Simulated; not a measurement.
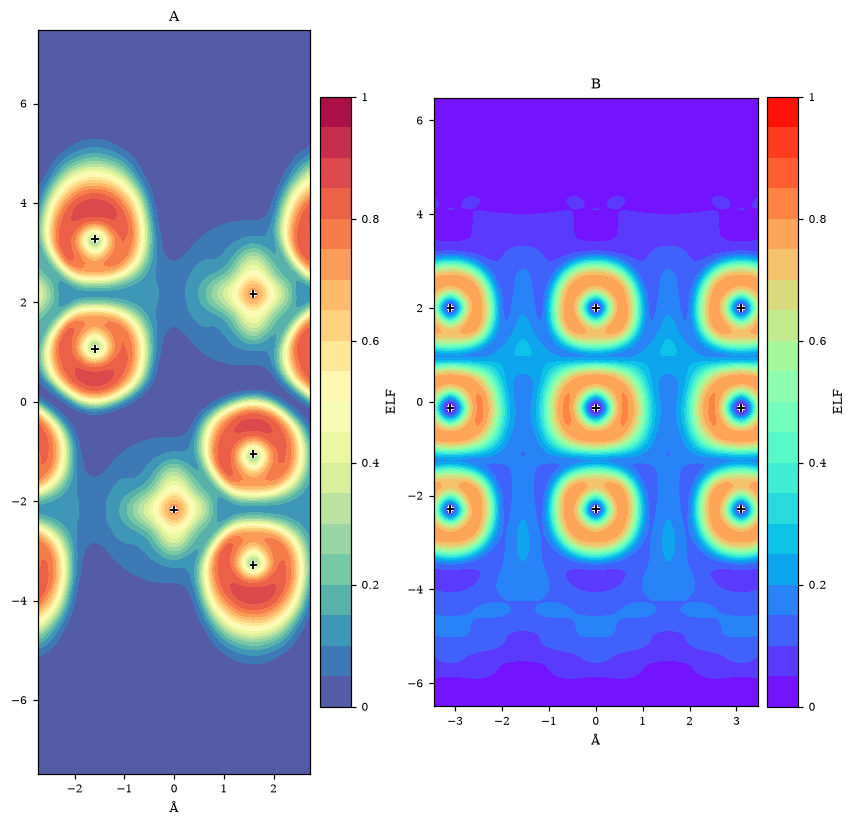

The electron localisation function of 2 systems, each on a plane through atoms (crosses mark nuclei in the plane).

Method: DFT PBE+D3(BJ), scalar-relativistic, plane waves, PAW.

System 1: NbN (slab), the (100) plane of the calculation cell, a cut from vacuum to vacuum. Relaxed with some atoms or directions held in place (force components of up to 1.2 eV/Å remain).

```cif
data_structure
_symmetry_space_group_name_H-M 'P 1'
_symmetry_Int_Tables_number 1
_cell_length_a 6.2012
_cell_length_b 6.2012
_cell_length_c 20.3849
_cell_angle_alpha 90.000
_cell_angle_beta 90.000
_cell_angle_gamma 90.000
_cell_volume 783.89
loop_
_atom_site_label
_atom_site_type_symbol
_atom_site_fract_x
_atom_site_fract_y
_atom_site_fract_z
_atom_site_occupancy
Nb1 Nb 0.50000 0.50000 0.39245 1
Nb2 Nb 0.50000 0.00000 0.39245 1
Nb3 Nb 0.00000 0.50000 0.39245 1
Nb4 Nb 0.00000 0.00000 0.39245 1
N1 N 0.25000 0.25000 0.39245 1
N2 N 0.25000 0.75000 0.39245 1
N3 N 0.75000 0.25000 0.39245 1
N4 N 0.75000 0.75000 0.39245 1
Nb5 Nb 0.75000 0.75000 0.50179 1
Nb6 Nb 0.75000 0.25000 0.50179 1
Nb7 Nb 0.25000 0.75000 0.50179 1
Nb8 Nb 0.25000 0.25000 0.50179 1
N5 N 0.50000 0.50000 0.49816 1
N6 N 0.50000 0.00000 0.49816 1
N7 N 0.00000 0.50000 0.49816 1
N8 N 0.00000 0.00000 0.49816 1
Nb9 Nb 0.00000 0.00000 0.60242 1
Nb10 Nb 0.00000 0.50000 0.60242 1
Nb11 Nb 0.50000 0.00000 0.60242 1
Nb12 Nb 0.50000 0.50000 0.60242 1
N9 N 0.75000 0.75000 0.61678 1
N10 N 0.75000 0.25000 0.61678 1
N11 N 0.25000 0.75000 0.61678 1
N12 N 0.25000 0.25000 0.61678 1
```

System 2: NiO₂ (slab), the (110) plane of the calculation cell, a cut from vacuum to vacuum. The program warned that a starting moment wasn't kept; spin-polarised.

```
CELL_PARAMETERS angstrom
2.76395 0.00000 0.00000
-1.38198 2.39365 0.00000
0.00000 0.00000 41.53373
ATOMIC_POSITIONS crystal
Ni 0.00000 0.00000 0.44774
O 0.33333 0.66667 0.47453
O 0.33333 0.66667 0.42103
Ni 0.33333 0.66667 0.55221
O 0.66667 0.33333 0.57887
O 0.66667 0.33333 0.52562
```

**Match each panel to its system.**

Panel A is system 2, NiO₂: the plane holds Ni and O. Ni–O (1.95 Å): the ELF peaks at about 0.80 in the valence shell of O, 0.6 Å from its nucleus, and is about 0.25 at the midpoint; no localised pair shows between them. Panel B is system 1, NbN: the plane holds Nb and N. Nb–N (2.15 Å): the ELF peaks at about 0.80 in the valence shell of N, 0.6 Å from its nucleus, and drops to about 0.20 between the two atoms; no localised pair shows between them.

Cost: of two timed runs behind this (PBE+D3(BJ) relaxation; inputs of 6 to 24 atoms), the shorter needed 42 s of wall time and the longer 5.7 min, on 2 to 4 threads of Intel Xeon 6975P-C (Granite Rapids) or Intel Xeon Platinum 8223CL (Skylake/Cascade Lake). Launch command of the longer: `dft run input.yaml --threads 2 --pin off --max-ram 5120MiB --backend cpu --events-out ev --progress --plain --runs-dir out`. The hosts were shared, and the program was a development build.
